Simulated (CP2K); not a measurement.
System: ZnCdSeS, space group P3m1 (No. 156).

The given structure:
```
CELL_PARAMETERS angstrom
4.10752 0.00000 0.00000
-2.05376 3.55722 0.00000
0.00000 0.00000 6.82765
ATOMIC_POSITIONS crystal
Cd 0.00000 0.00000 0.51697
Se 0.33333 0.66667 0.35357
Zn 0.33333 0.66667 0.98950
S 0.00000 0.00000 0.89196
```

Computed with CP2K 2026.2: DFT in Gaussian orbitals with a plane-wave density, no spin polarisation; energies at scaled volumes of the given cell, shape and fractions fixed, counted from the fit's minimum, third-order Birch-Murnaghan fit. Level: PBE.

| setting | value |
| --- | --- |
| k mesh | 8×8×4 |
| occupations | Fermi–Dirac |
| smearing width | 0.05 eV |
| potentials | GTH PBE with UZH TZVP basis |
| density cutoff | 6123 eV |
| program settings | ngrids 5, basis sets Cd TZVP-MOLOPT-PBE-GTH-q12, basis sets Se TZVP-MOLOPT-PBE-GTH-q6, basis sets Zn TZVP-MOLOPT-PBE-GTH-q12, basis sets S TZVP-MOLOPT-PBE-GTH-q6 |

Describe the result: the energy and pressure against volume. The volume takes the values 23.44, 23.94, 24.44, 24.94, 25.44, 25.94, 26.44 Å³/atom.

A third-order Birch–Murnaghan fit gives V0 = 24.94 Å³/atom, B0 = 54.9 GPa and B′ = 4.6. The energy is 17.27 meV/atom at volume 23.44 Å³/atom and 13.80 meV/atom at 26.44 Å³/atom; the lowest computed point is at volume 24.94 Å³/atom (0.00 meV/atom), and no other minimum shows. The pressure falls from 3.92 GPa at volume 23.44 Å³/atom to −2.80 GPa at 26.44 Å³/atom, and changes sign near 24.94 Å³/atom.

```csv
volume (Å³/atom),energy (meV/atom),pressure (GPa)
23.44,17.27,3.92
23.94,7.38,2.46
24.44,1.77,1.16
24.94,0.00,0.00
25.44,1.65,-1.04
25.94,6.36,-1.97
26.44,13.80,-2.80
```

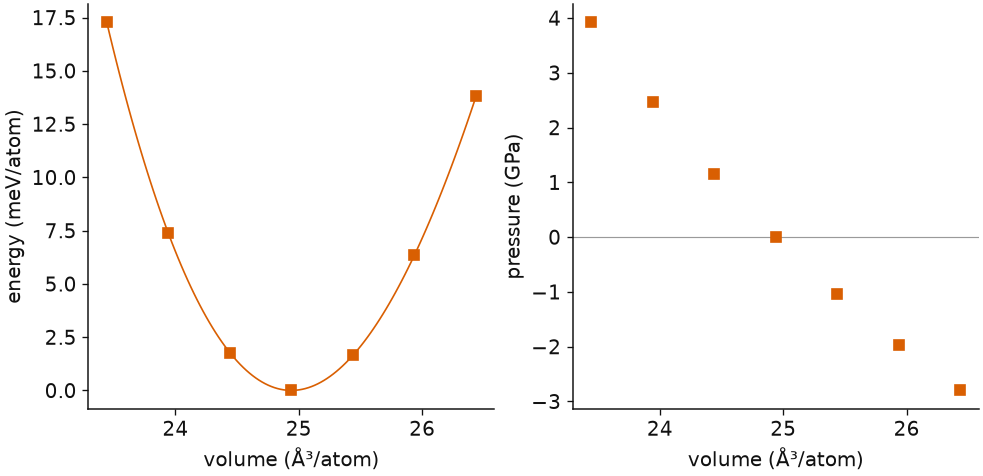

Keep in mind: the atomic fractions, and in a volume scan the shape, are frozen while scaling, which makes layered, chain and framework solids too stiff.

The PBE equation of state behind this (4 atoms in its input) took 3.8 min (wall time) on 3 threads of Intel Xeon 6975P-C (Granite Rapids). The host was shared with other jobs.
